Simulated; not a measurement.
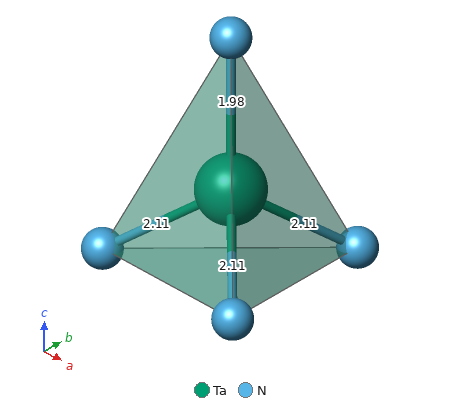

The TaN4 unit about Ta in TaN. Origin: the end point of a relaxation with the program, DFT PBE, scalar-relativistic, plane waves, PAW.

TaN, space group P6_3mc (No. 186), a = 3.152 Å, b = 3.152 Å, c = 6.105 Å, α = 90.00°, β = 90.00°, γ = 120.00°

```tsv
site	Wyckoff	x	y	z
Ta	2b	0.3333	0.6667	0.0305
N	2b	0.3333	0.6667	0.3545
```

> Give the distortion indices.

It is closest to the tetrahedron.

| measure | value |
| --- | --- |
| mean bond length | 2.080 Å |
| bond-length distortion index (Baur) | 0.025 |
| effective coordination number (Hoppe) | 3.89 |
| shape measure against the tetrahedron | 1.13 |
| shape measure against the see-saw | 8.17 |
| centre off the ligands' centroid by | 0.31 Å |
| polyhedral volume | 4.38 Å³ |
| quadratic elongation | 1.037 |
| bond-angle variance | 176.1 deg² |
| τ4 | 0.84 |

Cost: a run of the PBE cell relaxation behind this (4 atoms in its input) took 42 s of wall time on 2 threads of Arm Neoverse V1, with a peak memory of 0.51 GiB. The host was shared with other jobs. The program was a development build.
